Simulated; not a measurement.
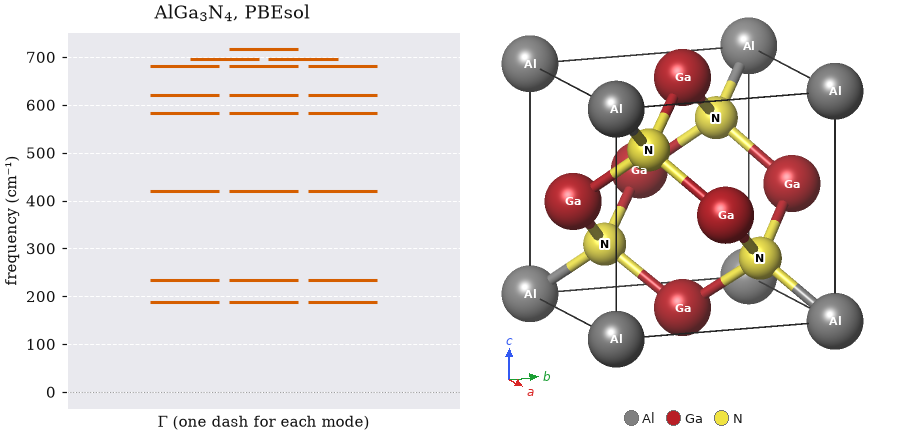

Figure. Zone-centre optical phonon frequencies (the three acoustic modes are left out) for AlGa₃N₄, space group P-43m (No. 215). The conventional cell is drawn beside the plot.

No frequency is imaginary, so the structure is stable to these displacements (zone-boundary modes weren't tested here). The highest mode lies at 716.4 cm⁻¹ (without the field of polar modes). The optical modes lie at 188.5 (×3), 233.3 (×3), 420.3 (×3), 582.8 (×3), 621.2 (×3), 681.4 (×3), 696.9 (×2), 716.4 cm⁻¹.

Calculation: harmonic phonon frequencies at the zone centre with atoms at rest in the given cell, without the long-range term of polar modes, the three translations left out, imaginary frequencies are negative; plane waves with PAW datasets, Γ-centred k mesh. Level: PBEsol, no spin polarisation.

```
      setting            value
  wave cutoff           420 eV
       k mesh            6×6×6
  occupations            fixed
     pressure            6 GPa
phonon method  linear response
```

Structure:
```yaml
crystal:
  lattice:
    - [4.42397, 0.00000, 0.00000]
    - [0.00000, 4.42397, 0.00000]
    - [0.00000, 0.00000, 4.42397]
  atoms:
    - { symbol: Al, position: [0.00000, 0.00000, 0.00000] }
    - { symbol: Ga, position: [0.50000, 0.50000, 0.00000] }
    - { symbol: Ga, position: [0.50000, 0.00000, 0.50000] }
    - { symbol: Ga, position: [0.00000, 0.50000, 0.50000] }
    - { symbol: N, position: [0.75506, 0.75506, 0.24494] }
    - { symbol: N, position: [0.75506, 0.24494, 0.75506] }
    - { symbol: N, position: [0.24494, 0.75506, 0.75506] }
    - { symbol: N, position: [0.24494, 0.24494, 0.24494] }
```

Keep in mind: response not fully shown to be converged on the k mesh.

Cost: the PBEsol phonon run behind this took 1.8 min of wall time on 2 threads of Intel Xeon 6975P-C (Granite Rapids), with a peak memory of 1.9 GiB. The command was `dft run input.yaml --threads 2 --pin off --max-ram 6144MiB --backend cpu --events-out ev --progress --plain --runs-dir out`. The host was shared, and the program was a development build.
